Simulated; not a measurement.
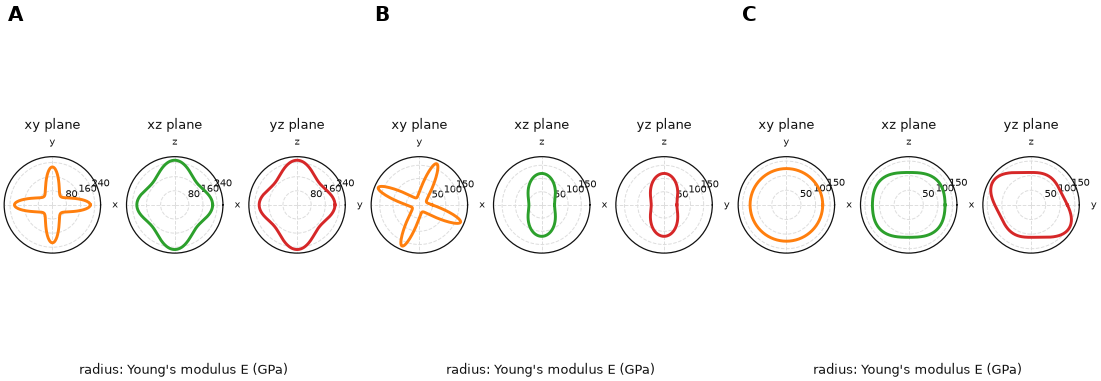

Each panel shows the Young's modulus as a function of direction in the xy, xz and yz planes for one of these solids: CeSiO₄, I4_1/amd (No. 141), 13.0 Å³/atom; LaNbO₄, I4_1/a (No. 88), 14.4 Å³/atom; LaOF, R-3m (No. 166), 16.2 Å³/atom.

Calculation: plane-wave density functional theory, PAW datasets, Gaussian smearing 0.05 eV: elastic constants from the stress of strained cells with relaxed atoms, Voigt order in the Cartesian frame of the cell vectors, engineering shear strains. Level: PBE, no spin polarisation.

Question: Which panel belongs to which solid?

Answer: A is CeSiO₄ (E along x, y, z: 215, 215, 253 GPa); B is LaNbO₄ (E along x, y, z: 48.6, 48.6, 119 GPa); C is LaOF (E along x, y, z: 124, 124, 111 GPa).

Timing: 3 timed runs behind this (PBE elastic-constant; inputs of 6 to 12 atoms) needed 3.1 to 13 min of wall time each, on 4 threads of Arm Neoverse V1 or Arm Neoverse V2. The hosts were shared with other jobs. The program was a development build.
